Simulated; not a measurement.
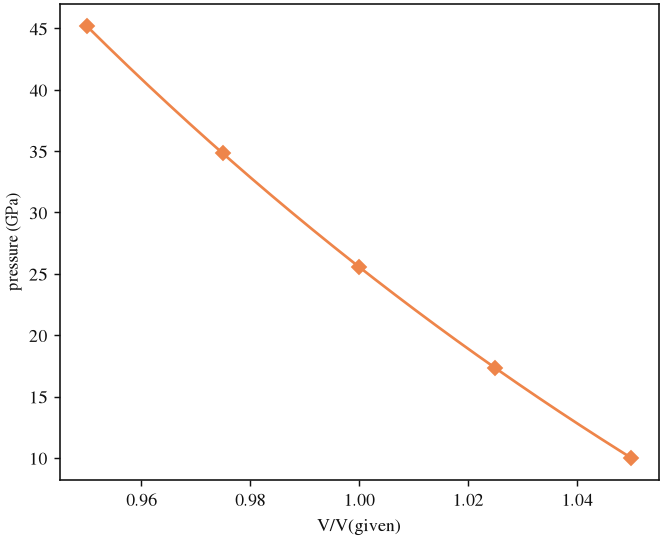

Computed with an electronic-structure code: periodic Kohn-Sham DFT of a crystal at fixed atoms, scaled to the stated factor times the given cell; pressure positive in compression. Level: PBE.

```csv
setting,value
method,frozen-core PAW
relativity,scalar
k mesh,10×10×10
occupations,Fermi–Dirac
smearing width,0.02 eV
wave cutoff,420 eV
PAW set,soft_2
```

Cell as given: a = 2.797 Å, b = 2.797 Å, c = 2.797 Å, α = 60.00°, β = 60.00°, γ = 60.00°; 2 atoms.

Caption: Pressure against V/V(given) for AlN, space group Fm-3m (No. 225).

V(given) is 7.74 Å³/atom.

The pressure falls from 45.2 GPa at V/V(given) 0.950 to 10.0 GPa at 1.050.

Note: the volumes run don't bracket the minimum of the energy, so any equilibrium value is extrapolated.

One of the inputs:
```
crystal:
  lattice:
    - [0.0, 1.978, 1.978]
    - [1.978, 0.0, 1.978]
    - [1.978, 1.978, 0.0]
  atoms:
    - { symbol: Al, position: [0.0, 0.0, 0.0] }
    - { symbol: "N", position: [0.5, 0.5, 0.5] }
kpoints:
  mp_grid: { grid: [10, 10, 10] }
  band_path:
    path:
      - [0.0, 0.0, 0.0]
      - [0.5, 0.0, 0.5]
      - [0.625, 0.25, 0.625]
      - [0.375, 0.375, 0.75]
      - [0.0, 0.0, 0.0]
      - [0.5, 0.5, 0.5]
      - [0.5, 0.25, 0.75]
      - [0.5, 0.0, 0.5]
    npoints: 8
scf:
  occupations: { method: fermi_dirac, width: 0.02 }
hamiltonian:
  xc: pbe
  pseudopotentials: { kind: paw }
output:
  forces: true
  stress: true
  eigenvalues: true
  efg: { contact_densities: true }
  populations: true
  bader: true
  dos: { projected: true, de: 0.2, e_range: [-14, 8] }
```

Cost: 5 timed runs behind this (inputs of 2 atoms) took 0.83 to 14 s of wall time each (median 0.84 s), on one thread of Intel Xeon 6975P-C (Granite Rapids), where recorded. Some hosts were shared, so the times are rough. The program was a development build.
